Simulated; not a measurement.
# Geometry relaxation, with input and output: InSb

System: InSb (F-43m, 2 atoms in the cell).
Method: DFT LDA, scalar-relativistic, plane waves, PAW, no spin polarisation.

The structure derives from an entry of the Crystallography Open Database.

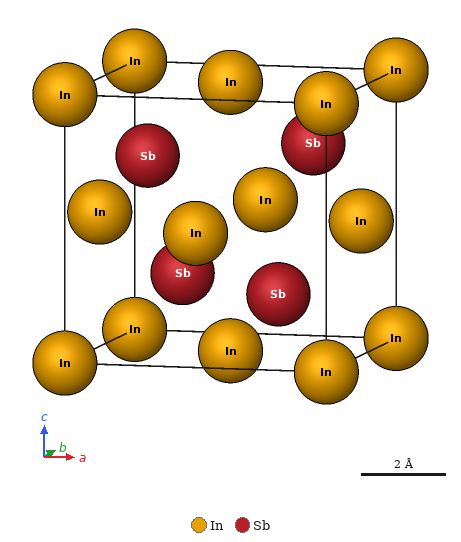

The input geometry (spheres-only view of the cell 4 times as large as that of the calculation, set on its symmetry axes, seen slightly off an axis). An atom can appear more than once, as a periodic image.

### Key numbers

- outcome: converged
- space group (tolerance 0.01 Å): F-43m (216)
- electrons treated: 28
- free energy: −11793.1609 eV
- Fermi energy: 7.457 eV
- gap on the k-point mesh: none (metallic)
- pressure: 0.00 GPa
- final volume: 67.12 Å³
- largest force (length of the vector) at the end: under 0.001 eV/Å
- final cell: a = 4.562 Å, b = 4.562 Å, c = 4.562 Å, α = 60.00°, β = 60.00°, γ = 60.00°
- hardware: 2 threads of Intel Xeon @ 2.90GHz (Ice Lake), 192 GiB of memory available, shared host
- wall time: 33 s (CPU time 63 s)
- peak memory: 0.48 GiB

### Notes

Results are sensitive to the k-point mesh.

### The input
```yaml
crystal:
  lattice:
    - [0.0, 3.225061683, 3.225061683]
    - [3.225061683, 0.0, 3.225061683]
    - [3.225061683, 3.225061683, 0.0]
  atoms:
    - { symbol: In, position: [0.0, 0.0, 0.0] }
    - { symbol: Sb, position: [0.25, 0.25, 0.25] }
basis:
  ecutwfc: 420
kpoints:
  mp_grid: { grid: [12, 12, 12] }
hamiltonian:
  xc: lda
scf:
  occupations: { method: fermi_dirac, width: 0.15 }
output:
  forces: true
  stress: true
  eigenvalues: true
relax:
  adjacent_minimum: "off"
  f_tol: 0.001
  max_steps: 60
  cell: { stress_tol: 0.01 }
```

Command:
```bash
dft run input.yaml --threads 2 --pin off --max-ram 5120MiB --backend cpu --events-out ev --progress --plain --runs-dir out
```

### Output
```
Engine: dft, x86_64-unknown-linux-gnu
Pseudopotentials: kind: paw
Pseudopotential: In, paw, valence charge 13, recommended cutoff 420 eV (normal), In.paw
Pseudopotential: Sb, paw, valence charge 15, recommended cutoff 420 eV (normal), Sb.paw
Functional definition: SPW92
  exchange = slater_x
  correlation = pw_c
Crystal: 2 atoms, lattice volume = 67.088 Å³
Basis set: ecut = 420 eV, 1363 PW (Γ)
Bands: 18, of which v1, the nominal top of the filled ones, is band 14 counted from 1 (13 counted from 0)
Symmetry: 24 space group operations
Space group: F-43m (ITA 216), of the structure as read, at distance tolerance 4.1e-5 Å
k-points: 72 of 1728 (time reversal used)
Non-local potential: In, projectors of the file, l = 0: 2, l = 1: 2, l = 2: 2, l = 3: 2
Non-local potential: Sb, projectors of the file, l = 0: 2, l = 1: 2, l = 2: 2, l = 3: 2
PAW form: soft (Blöchl's): semilocal exchange-correlation on the pseudo side does not see the compensation charge
PAW frozen core: In, regenerated for the run's functional, and the local potential with it (the file was generated under x = pbe(κ = 0.804, μ = 0.2195149727645171), c = pbe(β = 0.06672455060314922))
PAW frozen core: Sb, regenerated for the run's functional, and the local potential with it (the file was generated under x = pbe(κ = 0.804, μ = 0.2195149727645171), c = pbe(β = 0.06672455060314922))
PAW one-centre angular grid: In, 590 points (default); XC on 64 Gauss nodes
PAW one-centre angular grid: Sb, 590 points (default); XC on 64 Gauss nodes
Initial density: superposition of atomic densities (neutral atoms: chi_scale 0, normalization atom), corrected by the library's trained network
Initial wavefunctions: pseudopotential atomic-orbital guess
Functional: x = slater, c = lda
SCF iter   1: F=—  HF=-11793.169118 eV  |F-HF|=—  |Δ(HF+E_count)|=         —  Δρ=7.10e-3  dr2=2.22e-2  ethr=1.77e-3  ⟨swp⟩=5.6  Hψ=6893  notcnv=0
preconditioner: auto → none  [insulator: Δε(μ)=0.394 eV  Ē_g=13.963 eV  σ=0.150 eV  W_gap=0.57  n_scr=14 (ndim 8)  ℏωp=19.2 eV  f_vac=0.109  D(μ)=0.07/eV (n_scr^D=0)  ε∞_Penn≈2.9]
SCF iter   2: F=—  HF=-11793.160881 eV  |F-HF|=—  |Δ(HF+E_count)|=   8.24e-3  Δρ=2.26e-3  dr2=1.41e-3  ethr=7.92e-5  ⟨swp⟩=2.4  Hψ=2901  notcnv=0
SCF iter   3: F=—  HF=-11793.160872 eV  |F-HF|=—  |Δ(HF+E_count)|=   9.04e-6  Δρ=7.32e-4  dr2=1.79e-4  ethr=5.03e-6  ⟨swp⟩=2.0  Hψ=1845  notcnv=0
SCF iter   4: F=—  HF=-11793.160886 eV  |F-HF|=—  |Δ(HF+E_count)|=   1.39e-5  Δρ=1.68e-4  dr2=2.23e-5  ethr=6.38e-7  ⟨swp⟩=2.4  Hψ=1925  notcnv=0
SCF iter   5: F=—  HF=-11793.160877 eV  |F-HF|=—  |Δ(HF+E_count)|=   8.56e-6  Δρ=1.56e-5  dr2=1.51e-7  ethr=7.97e-8  ⟨swp⟩=2.0  Hψ=1945  notcnv=0
SCF iter   6: F=-11793.160877 eV  HF=-11793.160877 eV  |F-HF|=7.82e-10  |Δ(HF+E_count)|=   6.64e-9  Δρ=2.41e-6  dr2=4.12e-9  ethr=3.57e-10  ⟨swp⟩=5.8  Hψ=5703  notcnv=0
SCF 1 converged in 6 iterations: F = -11793.160877 eV  dr2 = 4.12e-9
  greatest PAW one-centre occupation: 0.998 electrons in one spin orbital (limit 2), on the Sb atom at site 1 (counted from 0), in its partial waves of l = 2
relax step   1: F+E_penalty+E_count = -11793.16087732 eV  Δ(F+E_penalty+E_count) = +0.000e0 eV  max|allowed force component| = 2.035e-16 eV/Å  Δτ_max = 0.0000 Å  P = +0.020 GPa  Ω = 67.088 Å³  (6 SCF iters, dr2 threshold 1.00e-7 eV, accepted)
Crystal: 2 atoms, lattice volume = 67.136 Å³
Initial density: handed on by an earlier stage of this run
Initial wavefunctions: those handed on with the density
iter 1 solved again at ethr=3.72e-9 eV; its pass at ethr=3.10e-3 eV (dr2=1.04e-6 eV) is discarded
SCF iter   1: F=—  HF=-11793.160871 eV  |F-HF|=—  |Δ(HF+E_count)|=         —  Δρ=2.07e-5  dr2=3.86e-7  ethr=3.72e-9  ⟨swp⟩=3.1  Hψ=7843  notcnv=0
preconditioner: auto → none  [insulator: Δε(μ)=0.424 eV  Ē_g=13.993 eV  σ=0.150 eV  W_gap=0.61  n_scr=14 (ndim 8)  ℏωp=19.2 eV  f_vac=0.092  D(μ)=0.07/eV (n_scr^D=0)  ε∞_Penn≈2.9]
SCF iter   2: F=—  HF=-11793.160871 eV  |F-HF|=—  |Δ(HF+E_count)|=   5.44e-8  Δρ=9.52e-6  dr2=6.27e-8  ethr=1.38e-9  ⟨swp⟩=2.2  Hψ=1734  notcnv=0
SCF iter   3: F=—  HF=-11793.160871 eV  |F-HF|=—  |Δ(HF+E_count)|=   3.33e-9  Δρ=3.01e-6  dr2=9.19e-9  ethr=2.24e-10  ⟨swp⟩=3.0  Hψ=2323  notcnv=0
SCF iter   4: F=-11793.160871 eV  HF=-11793.160871 eV  |F-HF|=2.91e-11  |Δ(HF+E_count)|=   2.83e-9  Δρ=8.01e-7  dr2=2.14e-10  ethr=3.67e-12  ⟨swp⟩=3.8  Hψ=5662  notcnv=0
SCF 2 converged in 4 iterations: F = -11793.160871 eV  dr2 = 2.14e-10
relax step   2: F+E_penalty+E_count = -11793.16087057 eV  Δ(F+E_penalty+E_count) = +6.750e-6 eV  max|allowed force component| = 5.782e-17 eV/Å  Δτ_max = 0.0000 Å  P = -0.013 GPa  Ω = 67.136 Å³  energy of the carried Pulay correction = -7.876e-6 eV  (4 SCF iters, dr2 threshold 1.03e-9 eV, accepted)
Crystal: 2 atoms, lattice volume = 67.117 Å³
iter 1 solved again at ethr=5.23e-10 eV; its pass at ethr=3.10e-3 eV (dr2=1.46e-7 eV) is discarded
SCF iter   1: F=—  HF=-11793.160874 eV  |F-HF|=—  |Δ(HF+E_count)|=         —  Δρ=7.89e-6  dr2=5.35e-8  ethr=5.23e-10  ⟨swp⟩=3.1  Hψ=7877  notcnv=0
preconditioner: auto → none  [insulator: Δε(μ)=0.425 eV  Ē_g=13.994 eV  σ=0.150 eV  W_gap=0.61  n_scr=14 (ndim 8)  ℏωp=19.2 eV  f_vac=0.091  D(μ)=0.07/eV (n_scr^D=0)  ε∞_Penn≈2.9]
SCF iter   2: F=—  HF=-11793.160874 eV  |F-HF|=—  |Δ(HF+E_count)|=   1.14e-8  Δρ=3.49e-6  dr2=8.09e-9  ethr=1.91e-10  ⟨swp⟩=2.3  Hψ=1775  notcnv=0
SCF iter   3: F=—  HF=-11793.160874 eV  |F-HF|=—  |Δ(HF+E_count)|=  5.88e-10  Δρ=1.10e-6  dr2=1.17e-9  ethr=2.89e-11  ⟨swp⟩=2.9  Hψ=2300  notcnv=0
SCF iter   4: F=-11793.160874 eV  HF=-11793.160874 eV  |F-HF|=1.82e-12  |Δ(HF+E_count)|=  3.77e-10  Δρ=3.01e-7  dr2=2.65e-11  ethr=1.46e-12  ⟨swp⟩=5.0  Hψ=4535  notcnv=0
SCF 3 converged in 4 iterations: F = -11793.160874 eV  dr2 = 2.65e-11
relax step   3: F+E_penalty+E_count = -11793.16087436 eV  Δ(F+E_penalty+E_count) = -3.786e-6 eV  max|allowed force component| = 6.476e-17 eV/Å  Δτ_max = 0.0000 Å  P = +0.000 GPa  Ω = 67.117 Å³  energy of the carried Pulay correction = -4.831e-6 eV  (4 SCF iters, dr2 threshold 4.08e-10 eV, accepted)
Initial wavefunctions: pseudopotential atomic-orbital guess (no wavefunctions were taken with the density)
iter 1 solved again at ethr=4.99e-7 eV; its pass at ethr=3.10e-3 eV (dr2=1.40e-4 eV) is discarded
SCF iter   1: F=—  HF=-11793.160881 eV  |F-HF|=—  |Δ(HF+E_count)|=         —  Δρ=1.74e-6  dr2=2.03e-9  ethr=4.99e-7  ⟨swp⟩=3.0  Hψ=9953  notcnv=0
eigensolver tolerance schedule: the retry pair's looser diagonalisation over-reported the residual by 68893.69 of it (diagonalisation noise at an unbounded share of the residual, at the tolerance the schedule requests for it); recorded, not acted on — ethr = c·dr2/N_el stays at c = 1.0e-1
SCF iter   2: F=—  HF=-11793.160880 eV  |F-HF|=—  |Δ(HF+E_count)|=   1.89e-6  Δρ=1.34e-6  dr2=2.28e-9  ethr=7.25e-12  ⟨swp⟩=3.9  Hψ=3543  notcnv=0
SCF iter   3: F=—  HF=-11793.160880 eV  |F-HF|=—  |Δ(HF+E_count)|=  6.64e-10  Δρ=7.18e-7  dr2=4.73e-10  ethr=7.25e-12  ⟨swp⟩=2.0  Hψ=1559  notcnv=0
SCF iter   4: F=—  HF=-11793.160880 eV  |F-HF|=—  |Δ(HF+E_count)|=  1.20e-10  Δρ=4.12e-7  dr2=1.32e-10  ethr=1.69e-12  ⟨swp⟩=1.2  Hψ=1315  notcnv=0
SCF iter   5: F=—  HF=-11793.160880 eV  |F-HF|=—  |Δ(HF+E_count)|=  3.27e-11  Δρ=1.18e-7  dr2=1.08e-11  ethr=4.72e-13 (applied; sched 1.00e-12)  ⟨swp⟩=2.0  Hψ=1506  notcnv=0
SCF iter   6: F=—  HF=-11793.160880 eV  |F-HF|=—  |Δ(HF+E_count)|=  3.64e-12  Δρ=6.09e-8  dr2=2.81e-12  ethr=3.85e-14 (applied; sched 1.00e-12)  ⟨swp⟩=1.6  Hψ=1359  notcnv=0
SCF iter   7: F=-11793.160880 eV  HF=-11793.160880 eV  |F-HF|=0.00e0  |Δ(HF+E_count)|=    0.00e0  Δρ=3.00e-8  dr2=7.20e-13  ethr=1.00e-12  ⟨swp⟩=5.0  Hψ=4574  notcnv=0
SCF 4 converged in 7 iterations: F = -11793.160880 eV  dr2 = 7.20e-13
relax step   4: F+E_penalty+E_count = -11793.16087959 eV  Δ(F+E_penalty+E_count) = -5.233e-6 eV  max|allowed force component| = 6.708e-17 eV/Å  Δτ_max = 0.0000 Å  P = -0.000 GPa  Ω = 67.117 Å³  stress off target by 3.38e-5 GPa  SCF on the basis re-selected at this cell (its energy is not comparable with the rows above)  (7 SCF iters)
```

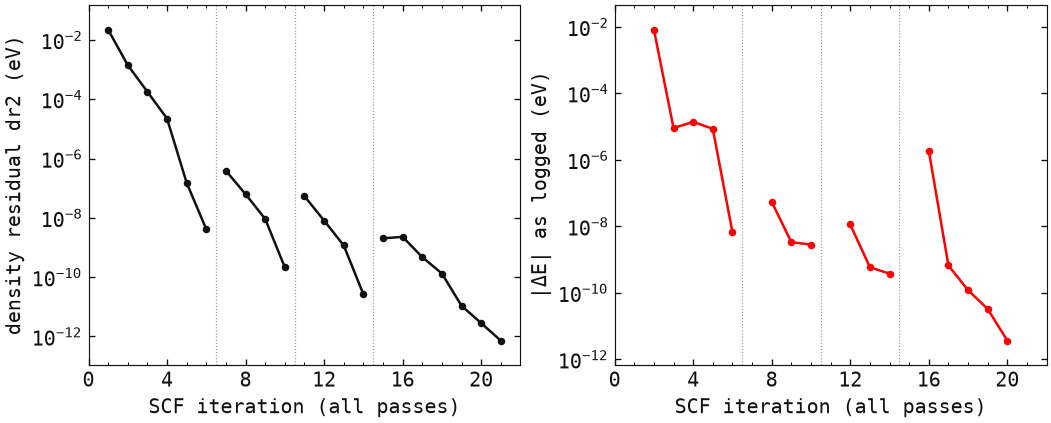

Convergence of the self-consistent field: density residual dr2 and size of the energy change against the SCF iteration. The dotted lines part the SCF passes of the relaxation: geometry steps, rejected trials and re-solves on a re-selected basis. The passes take 6, 4, 4 and 7 iterations.

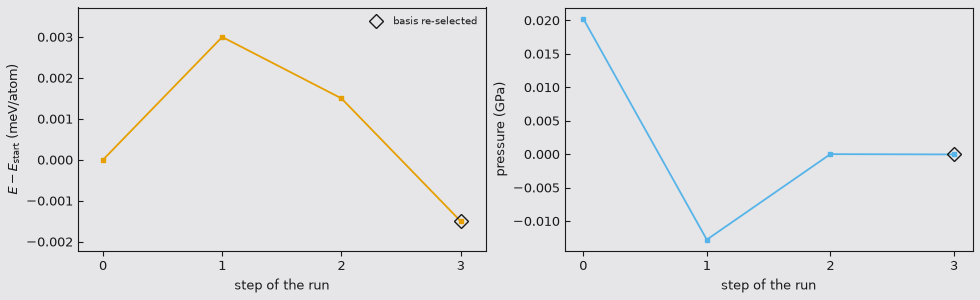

Progress of the relaxation, step by step (the first geometry is step 0 here and step 1 in the log). The atoms keep their places (all moves are under 0.005 Å). The cell stays as it was. The space group stays F-43m (No. 216). After 2 geometry steps the energy has risen by next to nothing (0.0 meV per atom). All forces vanish by symmetry, so only the cell relaxes. The pressure goes from 0.02 to 0.00 GPa. A last SCF at the same geometry on a re-selected plane-wave basis shifts the energy by next to nothing (0.0 meV per atom).

```
basis re-selected at this cell: Δ(F+E_penalty+E_count) = -5.233e-6 eV, ΔP = -0.000 GPa vs the last step (what re-selecting the basis moved, of the pressure what is left beyond the Pulay correction that the steps carried, after the strain that the cell walked since its last selection, with what the two solves' SCF thresholds leave and, on support functions, any second-order correction that the steps lacked; it is no measure of the basis error at this ecutwfc). This SCF's stress stands 3.38e-5 GPa from its target on what of the cell is left free (relax.cell.stress_tol is 1.00e-2 GPa) and its largest allowed force component is 6.71e-17 eV/Å (relax.f_tol is 1.00e-3 eV/Å): within both
SCF converged after 7 iterations
Free energy (F): -11793.160880 eV
Harris-Foulkes:  -11793.160880 eV  (|F-HF|=0.00e0)
Internal energy: -11793.154045 eV  (E = F + TS)
E sigma→0 (E₀):  -11793.157462 eV
Entropy (-TS):   -0.006835 eV (-3.417 meV/atom)
Fermi energy:    7.457277 eV
--- Per-component energies (eV) ---
  E_band       = -264.841906
  E_kinetic    = 453.174365
  E_local      = -3193.217535  (includes V_loc(G=0)·N_el)
  E_nonlocal   = 737.115400
  E_hartree    = 1368.714690
  E_xc         = -351.462013
  E_vxc        = -198.545380  (∫ρ·V_xc dr)
  E_paw        = -8443.164038  (= ΣΔE_a)
  E_vpaw       = -800.798170  (= ΣTr[D̂ρ^β])
  E_aug_tail   = 0.000023  (compensation charges beyond the density's cutoff)
  E_ewald      = -2365.158297
  E_core_change = 0.843360  (= ΣΔE_core)
  E_smearing   = -0.006835  (= −TS)
  E_closure    = 0.000000  (closes the sum)
  Σ components = -11793.160880   (vs F -11793.160880, Δ=0.00e0)
--- Forces (eV/Å), atoms counted from 1 ---
  atom   1  In     0.00000000    -0.00000000    -0.00000000
  atom   2  Sb    -0.00000000     0.00000000     0.00000000
  max |Σ_I F_I| component: 1.16e-17 eV/Å
--- Stress (GPa, compression-positive) ---
       -0.000034       0.000000       0.000000
        0.000000      -0.000034       0.000000
        0.000000       0.000000      -0.000034
  P = ⅓ Tr σ = -0.0000 GPa (-0.000 kbar)
--- Band table (eV; the first three rows and the last of 72) ---
  k-point 0: bands = ["-21.3057", "-21.3057", "-21.3057", "-21.2870", "-21.2870", "-7.3306", "-7.3306", "-7.3306", "-7.2398", "-7.2398", "-3.6549", "6.8769", "7.2268", "7.2268", "7.2268", "10.1602", "10.1602", "10.1602"]
  k-point 1: bands = ["-21.3057", "-21.3056", "-21.3056", "-21.2869", "-21.2869", "-7.3344", "-7.3290", "-7.3290", "-7.2400", "-7.2400", "-3.5901", "5.8907", "7.1236", "7.1236", "7.8901", "10.2828", "10.3026", "10.3026"]
  k-point 2: bands = ["-21.3057", "-21.3054", "-21.3054", "-21.2868", "-21.2868", "-7.3446", "-7.3246", "-7.3246", "-7.2403", "-7.2403", "-3.4009", "4.6773", "6.8824", "6.8824", "8.1149", "10.6228", "10.6228", "10.8888"]
  k-point 71: bands = ["-21.3054", "-21.3053", "-21.3033", "-21.2868", "-21.2856", "-7.4078", "-7.2972", "-7.2860", "-7.2500", "-7.2393", "-1.6031", "1.3067", "4.2997", "4.4261", "10.7046", "11.1652", "11.4019", "12.1196"]
--- Relaxed structure (3 steps of the walk, 3 accepted, 1 SCFs on fresh bases) ---
  F+E_penalty+E_count = -11793.16087959 eV   max|allowed force component| = 6.708e-17 eV/Å   (the final SCF, on the basis selected at the relaxed cell)
  cell:  # Å, volume = 67.1174 Å³
    - [1.2810083751451568e-33, 3.2255340591645587, 3.2255340591645587]
    - [3.2255340591645587, 9.935975464146402e-33, 3.2255340591645587]
    - [3.2255340591645587, 3.2255340591645587, 8.46548294152794e-33]
  atoms:
    - { symbol: In, position: [-1.4158051406851407e-33, 2.221992953658753e-33, 1.599934455993929e-33] }
    - { symbol: Sb, position: [0.24999999999999997, 0.24999999999999997, 0.24999999999999997] }
```

### Trajectory as extended XYZ (Å, eV, eV/Å), 4 frames, from step=1 to step=4
```
2
Lattice="0.0000 3.2251 3.2251 3.2251 0.0000 3.2251 3.2251 3.2251 0.0000" Properties=species:S:1:pos:R:3:forces:R:3 step=1 energy=-11793.16088 pressure_GPa=0.02
In    0.0000    0.0000    0.0000    0.0000   0.0000   0.0000
Sb    1.6125    1.6125    1.6125    0.0000   0.0000   0.0000
2
Lattice="0.0000 3.2258 3.2258 3.2258 0.0000 3.2258 3.2258 3.2258 0.0000" Properties=species:S:1:pos:R:3:forces:R:3 step=2 energy=-11793.16087 pressure_GPa=-0.01
In    0.0000    0.0000    0.0000    0.0000   0.0000   0.0000
Sb    1.6129    1.6129    1.6129    0.0000   0.0000   0.0000
2
Lattice="0.0000 3.2255 3.2255 3.2255 0.0000 3.2255 3.2255 3.2255 0.0000" Properties=species:S:1:pos:R:3:forces:R:3 step=3 energy=-11793.16087 pressure_GPa=0.00
In    0.0000    0.0000    0.0000    0.0000   0.0000   0.0000
Sb    1.6128    1.6128    1.6128    0.0000   0.0000   0.0000
2
Lattice="0.0000 3.2255 3.2255 3.2255 0.0000 3.2255 3.2255 3.2255 0.0000" Properties=species:S:1:pos:R:3:forces:R:3 step=4 energy=-11793.16088 pressure_GPa=-0.00
In    0.0000    0.0000    0.0000    0.0000   0.0000   0.0000
Sb    1.6128    1.6128    1.6128    0.0000   0.0000   0.0000
```

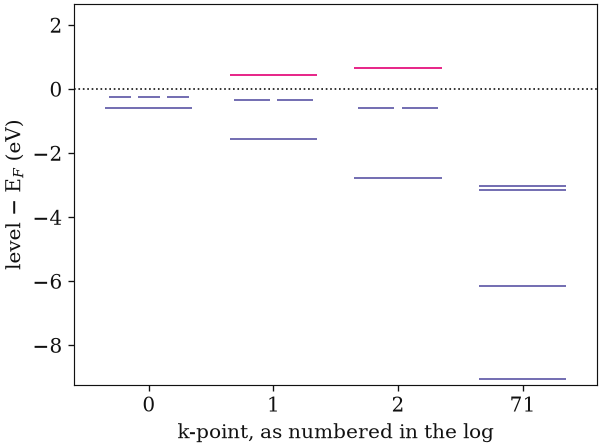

Kohn–Sham levels near the Fermi level (dotted) at the few k-points that the log prints; levels within 0.02 eV of each other stand side by side. The system is metallic on the full mesh.
